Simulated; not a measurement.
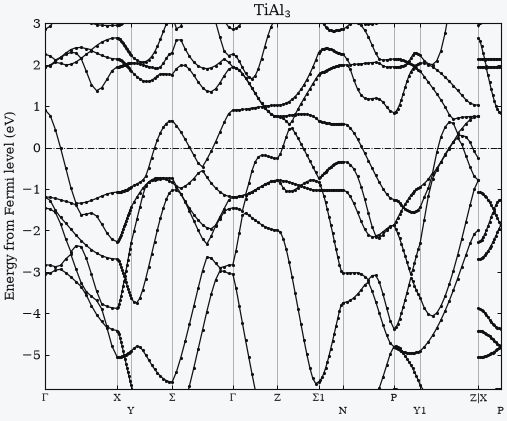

Band structure of TiAl$_{3}$, space group I4/mmm, 4 atoms in the primitive cell (a = 3.746 Å, c = 8.561 Å (tetragonal axes)). Method: PBE, built-in PAW, no spin polarisation, no spin-orbit coupling, 8×8×8 k mesh, 420 eV cutoff, Fermi-Dirac smearing of 0.05 eV. Energies are counted from the Fermi level.

A metal: 3 bands cross the Fermi level along this path. Bands cross the Fermi level on Γ–X, Y–Σ, Σ–Γ, Z–Σ1, N–P and Y1–Z, and not on X–Y, Γ–Z, Σ1–N, P–Y1 and X–P. At P the nearest levels lie 1.26 eV below and 0.84 eV above the Fermi level.

The k mesh is thin for a metal, so its Fermi level is uncertain. The cell is under a strain of −2 % (biaxial). The cell is at 7 GPa in this functional. The cell comes from a database of computed structures, and whether it is the stable form of this composition wasn't checked. In reduced coordinates of the cell that was run, X is (0, 0, 0.5), Y is (−0.096, 0.096, 0.5), Σ is (−0.298, 0.298, 0.298), Z is (0.5, 0.5, −0.5), Σ1 is (0.298, 0.702, −0.298), N is (0, 0.5, 0), P is (0.25, 0.25, 0.25) and Y1 is (0.5, 0.5, −0.096).

Run time: the PBE band structure behind this (4 atoms in its input) took 2.8 s of wall time on 2 threads of Intel Xeon Platinum 8488C (Sapphire Rapids), with a peak memory of 0.44 GiB. The host was shared with other jobs. The program was a development build.
